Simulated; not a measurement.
System: SnO, space group P4/nmm (No. 129).

Starting cell:
```
CELL_PARAMETERS angstrom
3.62683 0.00000 0.00000
0.00000 3.62683 0.00000
0.00000 0.00000 4.14947
ATOMIC_POSITIONS crystal
Sn 0.00000 0.50000 0.28072
Sn 0.50000 0.00000 0.71928
O 0.00000 0.00000 0.00000
O 0.50000 0.50000 0.00000
```

Calculation: harmonic phonon frequencies at the zone centre with atoms at rest in the given cell, without the long-range term of polar modes, the three translations left out, imaginary frequencies are negative; plane waves with PAW datasets, Γ-centred k mesh. Level: PBEsol, no spin polarisation.

```tsv
setting	value
wave cutoff	420 eV
k mesh	12×12×10
occupations	Fermi–Dirac
smearing width	0.15 eV
pressure	18 GPa
phonon method	linear response
```

What does the calculation give for the zone-centre optical phonon frequencies (the three acoustic modes are left out)?

No frequency is imaginary, so the structure is stable to these displacements (zone-boundary modes weren't tested here). The highest mode lies at 559.1 cm⁻¹. The optical modes lie at 149.2 (×2), 239.8, 342.5 (×2), 392.0, 410.8, 559.1 (×2) cm⁻¹.

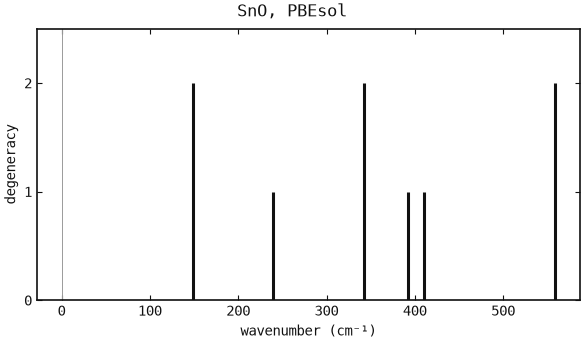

Caveats: metal sensitive to the k mesh.

The PBEsol phonon run behind this took 2.1 min (wall time) on one thread of Intel Xeon Platinum 8488C (Sapphire Rapids), with a peak memory of 1.6 GiB. Command: `dft run input.yaml --threads 1 --pin off --max-ram 3072MiB --backend cpu --events-out ev --progress --plain --runs-dir out`. The host was shared, and the program was a development build.
